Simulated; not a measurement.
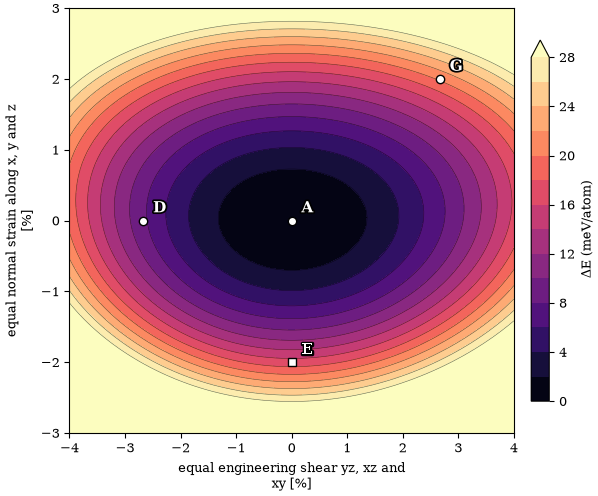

ZnCd3S4 (P-43m, No. 215; 8 atoms in the cell). 
- The energy is mapped over two homogeneous strains (x, y and z along the cube axes).
- The first coordinate is: equal engineering shear yz, xz and xy; the second: equal normal strain along x, y and z.
- Nothing is relaxed (fractional coordinates fixed).
- The grid has 7 × 7 points.
- Points are written as (first, second).
- Energies are in meV/atom, from the lowest grid point.
- Method: DFT PBE, scalar-relativistic, plane waves, PAW. Settings: cutoff 520 eV, k-mesh 6×6×6, gaussian smearing 0.05 eV, no spin polarisation.

The picture shows filled contours, one colour for all values above the top of the scale, lettered points. Between grid points the surface is interpolated.

Which space group has the cell at each letter?

Answer. A: P-43m; D: R3m; E: P-43m; G: R3m.

Rank the lettered points by energy, lowest first.

Answer. A (0.0 meV/atom), D (8.4 meV/atom), E (16.9 meV/atom), G (20.3 meV/atom).

Cost: the run behind this (8 atoms in its input) needed 30 min on 2 threads of Arm Neoverse N1. The command was `dft run input.yaml --threads 2 --pin off --max-ram 4096MiB --backend cpu --events-out ev --progress --plain --runs-dir out`. The host was shared with other jobs. The program was a development build.
